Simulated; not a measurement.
```cif
data_structure
_symmetry_space_group_name_H-M 'P 1'
_symmetry_Int_Tables_number 1
_cell_length_a 3.7150
_cell_length_b 3.7150
_cell_length_c 5.8320
_cell_angle_alpha 90.000
_cell_angle_beta 90.000
_cell_angle_gamma 90.000
_cell_volume 80.49
loop_
_atom_site_label
_atom_site_type_symbol
_atom_site_fract_x
_atom_site_fract_y
_atom_site_fract_z
_atom_site_occupancy
Ge1 Ge 0.00000 0.00000 0.00000 1
Ge2 Ge 0.50000 0.50000 0.50000 1
As1 As 0.00000 0.00000 0.41400 1
As2 As 0.50000 0.50000 0.91400 1
```

Space group I4mm; not relaxed (largest force 0.7 eV/Å).

Method: DFT PBEsol, scalar-relativistic, plane waves, PAW.

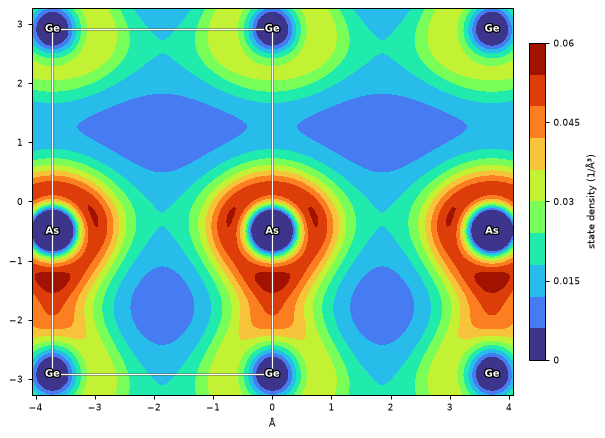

GeAs. Density of the Kohn–Sham states from −6.2 to −3.1 eV about the Fermi level (the middle third of the occupied valence band), scaled to one electron a cell: a map on the (010) plane of the conventional cell.

In a PAW calculation such maps are meaningful between the atoms, not at the nuclei.

Q: What is the character of these states?

A: Löwdin projections on the PAW files' atomic orbitals give As 4p (50 %) and Ge 4p (40 %). In space (atomic cells sized by Bader volumes) the density divides as As about 60 % and Ge about 40 %.

Cost of the run: 14 s on 1 thread of Arm Neoverse V1 (shared host), peak memory 0.45 GiB.
